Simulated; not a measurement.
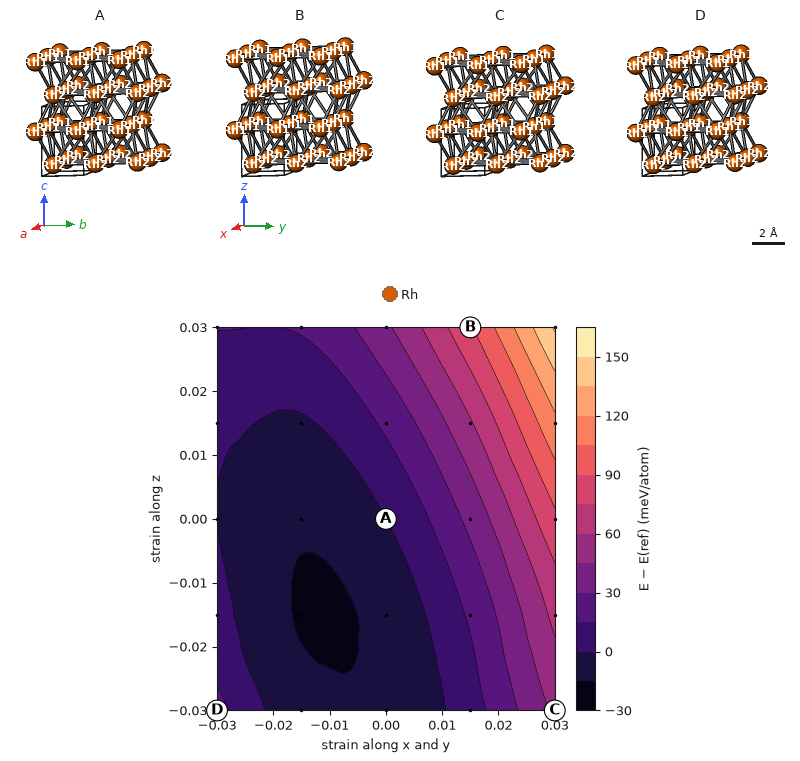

A scan of a crystal of Rh (P6_3/mmc): the cell is strained equally along x and y and separately along z, with the atoms kept at their fractional coordinates. x, y and z are the Cartesian axes of the input. The map is interpolated between the computed points (dots). The lettered frames are marked on it. A ball-and-stick model of the cell of the calculation, repeated 3 × 3 × 2 with one cell outlined, seen slightly off an axis.

These are results of DFT r2SCAN, scalar-relativistic, plane waves, PAW, not measurements. Set-up: plane-wave cutoff 500 eV; k-point mesh 18 × 18 × 12; occupations gaussian; smearing width 0.15 eV; no spin polarisation. Energies (free energies at the smearing named) are counted from the cell as listed in its source, which wasn't relaxed.

Q: Where is the lowest point of the map, and what else does it tell?

A: In pairs of (strain along x and y; strain along z): the lowest computed point lies at (−0.015, −0.015) (−16.1 meV/atom), the highest at (0.030, 0.030) (151.7 meV/atom). The valley is tilted: raising the in-plane strain is made harder by raising the strain along z. Over the ranges scanned the energy rises more along the first axis, the in-plane strain. The pressure runs from −25.4 GPa at (0.030, 0.030) to 17.0 GPa at (−0.030, −0.030). The frames lie at A (0.000, 0.000): 0.0 meV/atom, B (0.015, 0.030): 88.6 meV/atom, C (0.030, −0.030): 47.9 meV/atom, D (−0.030, −0.030): 19.2 meV/atom.

The computed points:

Rows: strain along x and y; columns: strain along z; values in meV/atom.

```tsv
	−0.030	−0.015	0.000	0.015	0.030
−0.030	19.2	4.6	0.0	3.9	15.4
−0.015	−10.0	−16.1	−12.8	−1.6	16.6
0.000	−12.1	−10.5	0.0	18.0	42.4
0.015	8.5	17.4	34.4	58.5	88.6
0.030	47.9	63.7	86.8	116.5	151.7
```

Run times: 25 of the runs behind this (r2SCAN single point; inputs of 2 atoms) took 9.2 to 20 s of wall time each (median 11 s), on one thread of Intel Xeon Platinum 8259CL (Skylake/Cascade Lake) or Intel Xeon Platinum 8488C (Sapphire Rapids). Launch command: `dft run input.yaml --threads 1 --pin off --max-ram 2560MiB --backend cpu --events-out ev --progress --plain --runs-dir out`. The hosts were shared, so the times are rough. The program was a development build.
